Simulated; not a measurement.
System: SnO₂, space group I4_1/amd (No. 141).

Structure:
```xyz
6
Lattice="-1.9995 1.9995 5.1021 1.9995 -1.9995 5.1021 1.9995 1.9995 -5.1021" Properties=species:S:1:pos:R:3 pbc="T T T"
Sn    0.0000    1.9995    2.5510
Sn    0.0000    0.0000    0.0000
O     0.0000    0.0000    8.1263
O     0.0000    1.9995    4.6290
O     0.0000    0.0000    2.0779
O     0.0000    1.9995    0.4731
```

Calculation: all atoms of one element of a crystal moved along a line, all else fixed, by plane-wave density functional theory with PAW datasets, free energies less that of the undisturbed cell, pressure positive in compression; scalar-relativistic. Level: r2SCAN, no spin polarisation.

- wave cutoff: 500 eV
- k mesh: 10×10×10
- occupations: Gaussian
- smearing width: 0.05 eV
- k shift: (0, 0, 0) (mesh steps)
- start: relaxed
- moved element: Sn
- direction: (1, 0, 0) (Cartesian unit vector)

What does the calculation give for the energy change, force along the direction (sum over moved atoms), pressure and gap on the k mesh against displacement? The displacement takes the values −0.20, −0.10, 0.00, 0.15 Å.

The energy rises on both sides of the starting structure, which is therefore the lowest of these points. The energy change is 0.7398 eV/cell at displacement −0.20 Å and 0.3965 eV/cell at 0.15 Å; the lowest computed point is at displacement 0.00 Å (0.0000 eV/cell). The force along the direction (sum over moved atoms) falls from 8.2 eV/Å at displacement −0.20 Å to −5.6 eV/Å at 0.15 Å, and changes sign near 0.00 Å. The pressure goes from 5.043 GPa at displacement −0.20 Å to 2.775 GPa at 0.15 Å, not monotonically, with a low of 0.009 GPa at 0.00 Å.

```json
{"displacement (Å)": "-0.20", "energy change (eV/cell)": "0.7398", "force along the direction (sum over moved atoms) (eV/Å)": "8.2", "pressure (GPa)": "5.043", "gap on the k mesh (eV)": "2.391"}
{"displacement (Å)": "-0.10", "energy change (eV/cell)": "0.1701", "force along the direction (sum over moved atoms) (eV/Å)": "3.5", "pressure (GPa)": "1.218", "gap on the k mesh (eV)": "2.349"}
{"displacement (Å)": "0.00", "energy change (eV/cell)": "0.0000", "force along the direction (sum over moved atoms) (eV/Å)": "0.0", "pressure (GPa)": "0.009", "gap on the k mesh (eV)": "2.335"}
{"displacement (Å)": "0.15", "energy change (eV/cell)": "0.3965", "force along the direction (sum over moved atoms) (eV/Å)": "-5.6", "pressure (GPa)": "2.775", "gap on the k mesh (eV)": "2.367"}
```

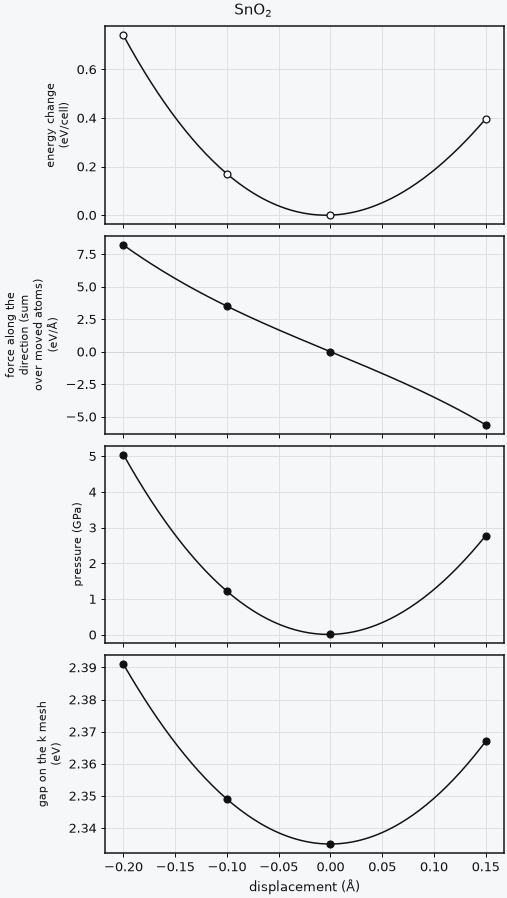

Run times: 4 of the runs behind this (r2SCAN single point; inputs of 6 atoms) took 15 to 61 s of wall time each, on 1 to 2 threads of Arm Neoverse V2 or Intel Xeon at 2.7 GHz. Launch command of the longest: `dft run input.yaml --threads 1 --pin off --max-ram 2560MiB --backend cpu --events-out ev --progress --plain --runs-dir out`. The hosts were shared with other jobs. The program was a development build.
